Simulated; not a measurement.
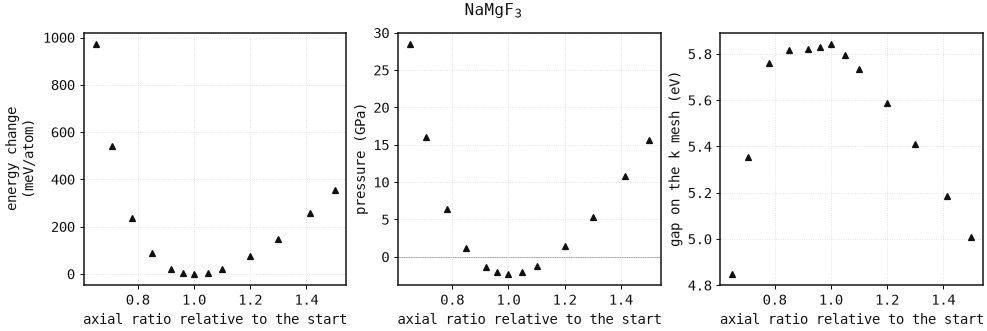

Method: deformation of a crystal at fixed volume, lengths along the axis scaled against those across it, fractional coordinates fixed, by plane-wave density functional theory with PAW datasets, free energies less that of the undisturbed cell, pressure positive in compression; scalar-relativistic. Level: PBEsol, no spin polarisation.

- wave cutoff: 420 eV
- k mesh: 6×6×6
- occupations: Gaussian
- smearing width: 0.05 eV
- k shift: (0, 0, 0) (mesh steps)
- start: as given
- path: tetragonal
- axis direction: (0, 0, 1) (Cartesian unit vector)

Starting cell:
```xyz
5
Lattice="3.9508 0.0000 0.0000 0.0000 3.9508 0.0000 0.0000 0.0000 3.9508" Properties=species:S:1:pos:R:3 pbc="T T T"
Na    0.0000    0.0000    0.0000
Mg    1.9754    1.9754    1.9754
F     1.9754    1.9754    0.0000
F     1.9754    0.0000    1.9754
F     0.0000    1.9754    1.9754
```

Figure. Energy change, pressure and gap on the k mesh against relative axial ratio for NaMgF₃, space group Pm-3m (No. 221).

The energy change is 973 meV/atom at relative axial ratio 0.650 and 353 meV/atom at 1.500; the lowest computed point is at relative axial ratio 1.000 (0 meV/atom). The pressure goes from 28.5 GPa at relative axial ratio 0.650 to 15.7 GPa at 1.500, not monotonically, with a low of −2.3 GPa at 1.000, and changes sign near 0.88 and 1.15. The gap on the k mesh stays open and runs from 4.849 eV at relative axial ratio 0.650 to 5.010 eV at 1.500, with its largest value, 5.843 eV, at 1.000.

Limits of the calculation: reference crystal is not relaxed.

Cost: 13 of the runs behind this (PBEsol single point; inputs of 5 atoms) took 3.5 to 6.4 s of wall time each (median 5.9 s), on one thread (processor not recorded). The program was a development build.
